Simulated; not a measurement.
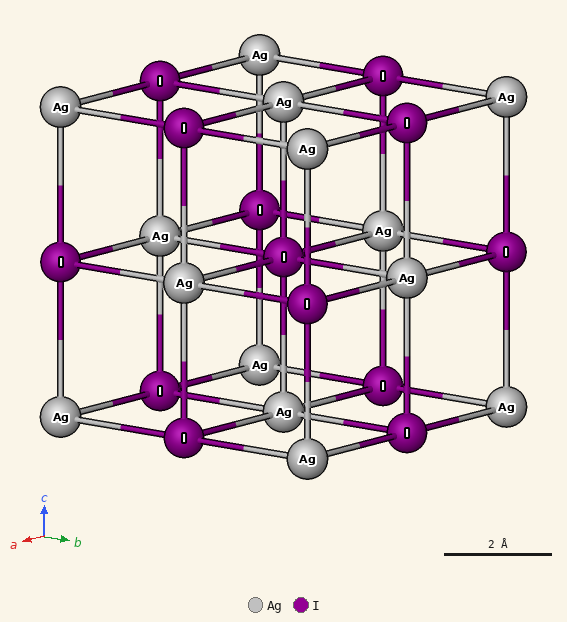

**Figure 1.** The structure as given in the input (ball-and-stick view of the cell 4 times as large as that of the calculation, set on its symmetry axes, seen at an oblique angle).

**Field-gradient calculation of AgI**

The run: field-gradient calculation of AgI (2 atoms in the cell). Method and program: DFT, PBE, PAW with the program's default frozen-core files, scalar-relativistic, no spin polarisation.

The structure derives from an entry of the Crystallography Open Database. Its volume is 0.94 times that of the source entry. It belongs to a series of runs on one base structure; here: volume scaled by 0.9405, PAW files.

Input file:
```yaml
crystal:
  lattice:
    - [0.0, 2.9721012423, 2.9721012423]
    - [2.9721012423, 0.0, 2.9721012423]
    - [2.9721012423, 2.9721012423, 0.0]
  atoms:
    - { symbol: Ag, position: [0.0, 0.0, 0.0] }
    - { symbol: I, position: [0.5, 0.5, 0.5] }
kpoints:
  mp_grid: { grid: [8, 8, 8] }
scf:
  occupations: { method: fermi_dirac, width: 0.02 }
hamiltonian:
  xc: pbe
  pseudopotentials: { kind: paw }
output:
  forces: true
  stress: true
  eigenvalues: true
  efg: { contact_densities: true }
  write_density: true
  write_potential: true
  elf: true
  volumetric_format: npy
```

Run on 1 thread of Intel Xeon (Sapphire Rapids), 64 GiB of memory available, shared host.

Run as:
```bash
dft run input.yaml --threads 1 --pin off --max-ram 3072MiB --backend cpu --events-out ev --progress --plain --runs-dir out
```

What the program printed:
```
Ag, I: output.efg is read without spin–orbit coupling, which moves field gradients at and beside such atoms by some per cent and up to a factor of two; PAW files take it under magnetization.noncollinear and magnetization.spin_orbit
Engine: dft, x86_64-unknown-linux-gnu
Pseudopotentials: kind: paw
Pseudopotential: Ag, paw, valence charge 19, recommended cutoff 420 eV (normal), Ag.paw
Pseudopotential: I, paw, valence charge 17, recommended cutoff 420 eV (normal), I.paw
Functional definition: PBE
  parameter kappa = 0.804
  parameter beta = 0.06672455060314922
  exchange = pbe_x(kappa = kappa, mu = beta*pi^2/3)
  correlation = pbe_c(beta = beta)
Crystal: 2 atoms, lattice volume = 52.507 Å³
Basis set: ecut = 420 eV, 965 PW (Γ), exchange–correlation on 60×60×60 points (8 copies of the dense FFT grid, shifted against one another)
Bands: 22, of which v1, the nominal top of the filled ones, is band 18 counted from 1 (17 counted from 0)
Symmetry: 48 space group operations
Space group: Fm-3m (ITA 225), of the structure as read, at distance tolerance 3.7e-5 Å
k-points: 29 of 512
Non-local potential: Ag, projectors of the file, l = 0: 3, l = 1: 2, l = 2: 2, l = 3: 1
Non-local potential: I, projectors of the file, l = 0: 2, l = 1: 2, l = 2: 2, l = 3: 2
PAW form: soft (Blöchl's): semilocal exchange-correlation on the pseudo side does not see the compensation charge
PAW one-centre angular grid: Ag, 590 points (default); XC on 64 Gauss nodes
PAW one-centre angular grid: I, 590 points (default); XC on 64 Gauss nodes
Initial density: superposition of atomic densities (neutral atoms: chi_scale 0, normalization atom), corrected by the library's trained network
Initial wavefunctions: pseudopotential atomic-orbital guess
Functional: x = pbe(κ = 0.804, μ = 0.2195149727645171), c = pbe(β = 0.06672455060314922)
SCF iter   1: F=—  HF=-15103.739068 eV  |F-HF|=—  |Δ(HF+E_count)|=         —  Δρ=7.95e-4  dr2=5.19e-4  ethr=1.77e-3  ⟨swp⟩=6.1  Hψ=3076  notcnv=0
preconditioner: auto → none  [insulator: Δε(μ)=0.416 eV  Ē_g=9.988 eV  σ=0.020 eV  W_gap=1.00  n_scr=14 (ndim 8)  ℏωp=21.7 eV  f_vac=0.034  D(μ)=0.00/eV (n_scr^D=0)  ε∞_Penn≈5.7]
SCF iter   2: F=—  HF=-15103.738568 eV  |F-HF|=—  |Δ(HF+E_count)|=   5.00e-4  Δρ=3.62e-4  dr2=5.78e-5  ethr=1.44e-6  ⟨swp⟩=3.1  Hψ=1622  notcnv=0
SCF iter   3: F=—  HF=-15103.738603 eV  |F-HF|=—  |Δ(HF+E_count)|=   3.53e-5  Δρ=2.28e-4  dr2=1.96e-5  ethr=1.60e-7  ⟨swp⟩=2.0  Hψ=1128  notcnv=0
SCF iter   4: F=—  HF=-15103.738608 eV  |F-HF|=—  |Δ(HF+E_count)|=   5.16e-6  Δρ=7.44e-5  dr2=1.16e-6  ethr=5.45e-8  ⟨swp⟩=2.0  Hψ=865  notcnv=0
iter 5 did not close the SCF: its close was put off for the readings that it lacked (scf_convergence_deferred on its scf_iter line)
SCF iter   5: F=-15103.738615 eV  HF=-15103.738615 eV  |F-HF|=6.19e-8  |Δ(HF+E_count)|=   6.85e-6  Δρ=8.40e-6  dr2=2.67e-8  ethr=3.23e-9  ⟨swp⟩=2.0  Hψ=908  notcnv=0
SCF iter   6: F=-15103.738615 eV  HF=-15103.738615 eV  |F-HF|=7.26e-10  |Δ(HF+E_count)|=   8.22e-8  Δρ=1.36e-6  dr2=5.29e-10  ethr=7.43e-11  ⟨swp⟩=6.7  Hψ=4100  notcnv=0
SCF 1 converged in 6 iterations: F = -15103.738615 eV  dr2 = 5.29e-10
  greatest PAW one-centre occupation: 1.000 electrons in one spin orbital (limit 2), on the Ag atom at site 0 (counted from 0), in its partial waves of l = 0
SCF converged after 6 iterations
Free energy (F): -15103.738615 eV
Harris-Foulkes:  -15103.738615 eV  (|F-HF|=7.26e-10)
Internal energy: -15103.738615 eV  (E = F + TS)
E sigma→0 (E₀):  -15103.738615 eV
Entropy (-TS):   -0.000000 eV (-0.000 meV/atom)
Fermi energy:    11.047753 eV
--- Per-component energies (eV) ---
  E_band       = -647.253185
  E_kinetic    = 718.434714
  E_local      = -4474.272167  (includes V_loc(G=0)·N_el)
  E_nonlocal   = -7.978065
  E_hartree    = 2155.605863
  E_xc         = -312.380810
  E_vxc        = -362.775147  (∫ρ·V_xc dr)
  E_paw        = -8720.806018  (= ΣΔE_a)
  E_vpaw       = -831.873625  (= ΣTr[D̂ρ^β])
  E_aug_tail   = 0.000313  (compensation charges beyond the density's cutoff)
  E_ewald      = -4462.342445
  E_smearing   = -0.000000  (= −TS)
  E_closure    = -0.000000  (closes the sum)
  Σ components = -15103.738615   (vs F -15103.738615, Δ=0.00e0)
--- Forces (eV/Å), atoms counted from 1 ---
  atom   1  Ag    -0.00000000    -0.00000000     0.00000000
  atom   2  I      0.00000000    -0.00000000    -0.00000000
  max |Σ_I F_I| component: 6.05e-29 eV/Å
--- Stress (GPa, compression-positive) ---
        4.910636       0.000000      -0.000000
        0.000000       4.910636       0.000000
       -0.000000      -0.000000       4.910636
  P = ⅓ Tr σ = 4.9106 GPa (49.106 kbar)
--- PAW observables at the nuclei: V_zz in 10²¹ V/m², potentials from the cell's mean, atoms counted from 1 ---
  atom   1  Ag V_zz =    -0.000000   η = 0.0000   by run symmetry: forbidden
            electrostatic potential = -7477.923143 V   contact ρ = 948368.834657 e/Å³
  atom   2  I  V_zz =    -0.000000   η = 0.0000   by run symmetry: forbidden
            electrostatic potential = -8891.692466 V   contact ρ = 1603938.156653 e/Å³
--- Band table (eV; the first three rows and the last of 29) ---
  k-point 0: bands = ["-80.0851", "-43.6053", "-43.6053", "-43.6053", "-34.2581", "-34.2581", "-34.2562", "-34.2562", "-34.2562", "-2.7008", "7.1940", "7.1940", "7.2428", "7.2428", "7.2428", "9.2374", "9.2374", "9.2374", "11.9422", "18.9568", "18.9568", "18.9568"]
  k-point 1: bands = ["-80.0851", "-43.6054", "-43.6053", "-43.6053", "-34.2581", "-34.2581", "-34.2561", "-34.2561", "-34.2561", "-2.6060", "6.9796", "6.9796", "7.0990", "7.2754", "7.2754", "8.5023", "9.5238", "9.5238", "12.8617", "17.7796", "18.6144", "18.6144"]
  k-point 2: bands = ["-80.0851", "-43.6058", "-43.6054", "-43.6054", "-34.2580", "-34.2580", "-34.2560", "-34.2559", "-34.2559", "-2.3586", "6.3519", "6.5872", "6.5872", "7.3673", "7.3673", "7.9266", "10.0961", "10.0961", "14.0111", "16.9225", "17.3671", "17.3671"]
  k-point 28: bands = ["-80.0851", "-43.6060", "-43.6060", "-43.6058", "-34.2582", "-34.2577", "-34.2558", "-34.2558", "-34.2553", "-1.8377", "6.1743", "6.4706", "6.4706", "7.6065", "7.7378", "7.9070", "7.9070", "8.5493", "14.0428", "16.7484", "17.7899", "17.7899"]
```

File rho_z.tsv:
```
# z_ang	rho[e/angstrom^3]
# format = dft-planar-average/11
# lattice	0.000000000	2.972101242	2.972101242
# lattice	2.972101242	0.000000000	2.972101242
# lattice	2.972101242	2.972101242	0.000000000
# sites	2
# site	47	0.000000000	0.000000000	0.000000000
# site	53	2.972101242	2.972101242	2.972101242
0.000000	1.269775e0
0.140106	1.216536e0
0.280212	1.071667e0
0.420319	8.723410e-1
0.560425	6.642584e-1
0.700531	4.870207e-1
0.840637	3.638077e-1
0.980743	2.994126e-1
1.120850	2.821651e-1
1.260956	3.033927e-1
1.401062	3.780323e-1
1.541168	5.209555e-1
1.681274	7.114872e-1
1.821381	9.000051e-1
1.961487	1.035824e0
2.101593	1.084930e0
2.241699	1.035824e0
2.381805	9.000051e-1
2.521912	7.114872e-1
2.662018	5.209555e-1
2.802124	3.780323e-1
2.942230	3.033927e-1
3.082336	2.821651e-1
3.222443	2.994126e-1
3.362549	3.638077e-1
3.502655	4.870207e-1
3.642761	6.642584e-1
3.782867	8.723410e-1
3.922973	1.071667e0
4.063080	1.216536e0
```

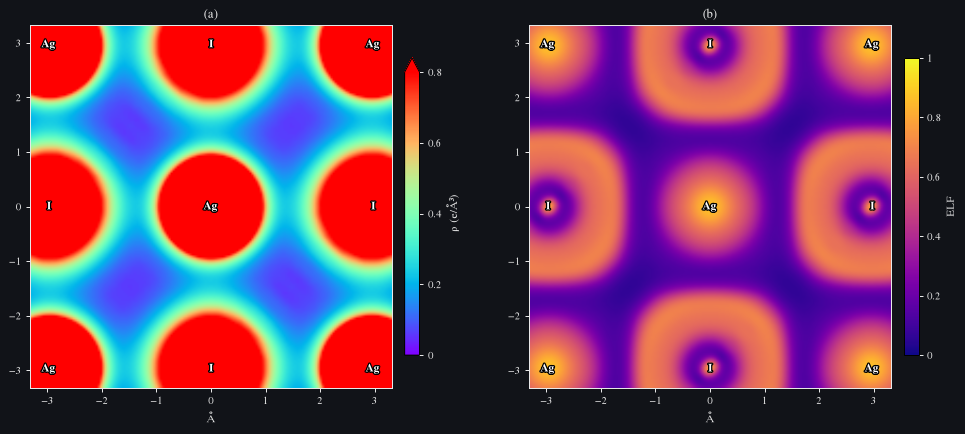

**Figure 2.** (a) valence charge density (pseudo); (b) ELF on the (010) plane of the conventional cell. The section cuts through Ag and I sites. Ag–I (2.97 Å): ρ at the midpoint is about 0.25 e/Å³; the ELF peaks at about 0.65 in the valence shell of I, 1.2 Å from its nucleus, and drops to about 0.15 between the two atoms. Away from the nuclei the density in this plane falls to 0.06 e/Å³ at its lowest. The strong features right at Ag lie inside the PAW spheres (semicore, d or f shells) and say nothing about bonding. The fields are those of the smooth PAW valence density.

Key numbers:

- outcome: converged
- space group (tolerance 0.01 Å): Fm-3m (225)
- electrons treated: 36
- free energy: −15103.7386 eV
- Fermi energy: 11.048 eV
- pressure: 4.91 GPa
- field gradient V_zz (10²¹ V/m²): zero at all sites
- largest force (length of the vector): under 0.001 eV/Å
- wall time: 4.7 s
- peak memory: 0.44 GiB

Notes:

Warnings of the run: the field gradients leave out spin–orbit coupling.
